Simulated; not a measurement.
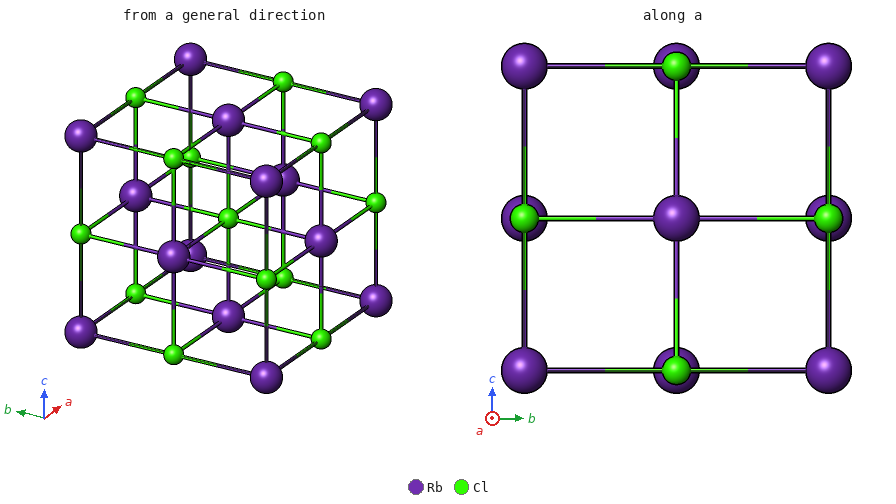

The crystal in a ball-and-stick representation, seen from a general direction and along the a axis. The conventional unit cell is drawn as a box.

Unit-cell dimensions: a = 6.617 Å, b = 6.617 Å, c = 6.617 Å, α = 90.00°, β = 90.00°, γ = 90.00°.

Pairs joined by sticks: Cl–Rb up to 4.17 Å (cut-off distances).

### Find the formula by counting the atoms in the cell.

RbCl. The cell holds 4 Rb, 4 Cl, counting shared atoms by their share.

### Give the crystal system and centring.

Face-centred cubic.

### Space group?

Fm-3m (No. 225), with Rb on 4a and Cl on 4b.

### What are the neighbours of Cl?

Each Cl has six Rb in an octahedral arrangement at about 3.3 Å.

The model was built from a structure listed in the Materials Project. Earlier steps of the study may have refined or changed the cell and positions. An electronic-structure calculation with the program was run on it.

Cost: the PBE single point behind this (2 atoms in its input) needed 3.3 s of wall time on one thread (processor not recorded). Launch command: `dft run input.yaml --threads 1 --pin off --max-ram 1331MiB --backend cpu --events-out ev --progress --plain --runs-dir out`. The program was a development build.
